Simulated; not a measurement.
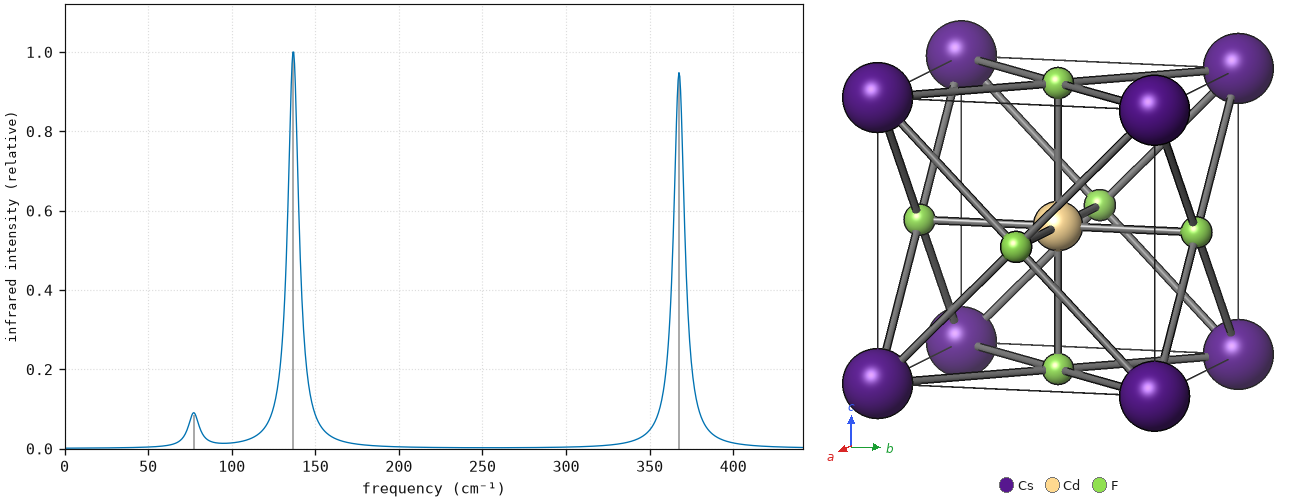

Caption: Infrared spectrum of the zone-centre phonons for CsCdF₃, space group Pm-3m (No. 221). Lines are broadened by Lorentzians of 8 cm⁻¹ full width; the spectrum is scaled to its strongest line. These are zero-field (TO) frequencies; inactive modes don't show. The conventional cell is drawn beside the plot.

The strongest infrared line is at 136.8 cm⁻¹, followed by 367.6 (95 % of it) and 77.3 (9 % of it).

How it was computed, with an electronic-structure code: perturbation theory at the zone centre of a relaxed insulator, optical modes (intensities summed over a level), dielectric tensors and Born charges, a negative frequency is imaginary, spin-unpolarised plane waves. Level: PBEsol.

```tsv
setting	value
periodic directions	3
potentials	PAW
wave cutoff	420 eV
k mesh	6×6×6
```

Structure:
```
CELL_PARAMETERS angstrom
4.46184 0.00000 0.00000
0.00000 4.46184 0.00000
0.00000 0.00000 4.46184
ATOMIC_POSITIONS crystal
Cs 0.00000 0.00000 0.00000
Cd 0.50000 0.50000 0.50000
F 0.00000 0.50000 0.50000
F 0.50000 0.00000 0.50000
F 0.50000 0.50000 0.00000
```

Timing: the PBEsol phonon run behind this took 28 s of wall time on 4 threads of Intel Xeon Platinum 8488C (Sapphire Rapids), with a peak memory of 1.2 GiB. Command: `dft run input.yaml --threads 4 --pin off --max-ram 5529MiB --backend cpu --events-out ev --progress --plain --runs-dir out`. The host was shared, and the program was a development build.
